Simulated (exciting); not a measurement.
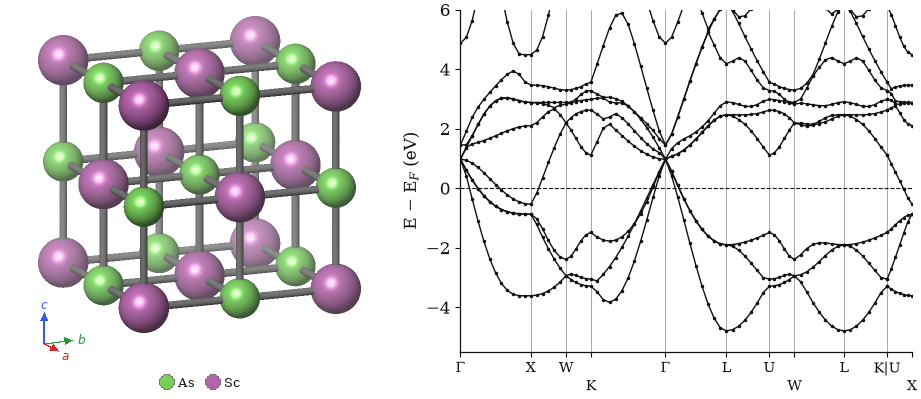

Band structure, beside the structure. Energies are counted from the Fermi level.

The material is rocksalt ScAs, space group Fm-3m, 2 atoms in the primitive cell; cubic a = 5.464 Å.

Level of theory: LDA, all-electron LAPW+lo, shipped species files, valence relativity iora*, no spin polarisation, no spin-orbit coupling, 8×8×8 k mesh, Fermi-Dirac smearing of 0.05 eV; code exciting.

Does this material conduct, going by its bands?

Answer. A metal: 4 bands cross the Fermi level along this path.

On which lines of the path do bands cross the Fermi level?

Answer. Bands cross the Fermi level on Γ–X, X–W, K–Γ, Γ–L and U–X, and not on W–K, L–U, U–W, W–L and L–K.

Spin-orbit coupling is left out, which matters for As. Bands are joined in order of energy, so crossings between the computed points show as kinks or gaps.

Run time: the LDA band structure behind this (2 atoms in its input) took 2.3 min on one thread of Arm Neoverse V1. Launch command: `OMP_NUM_THREADS=1 exciting_smp`. The host was shared with other jobs.
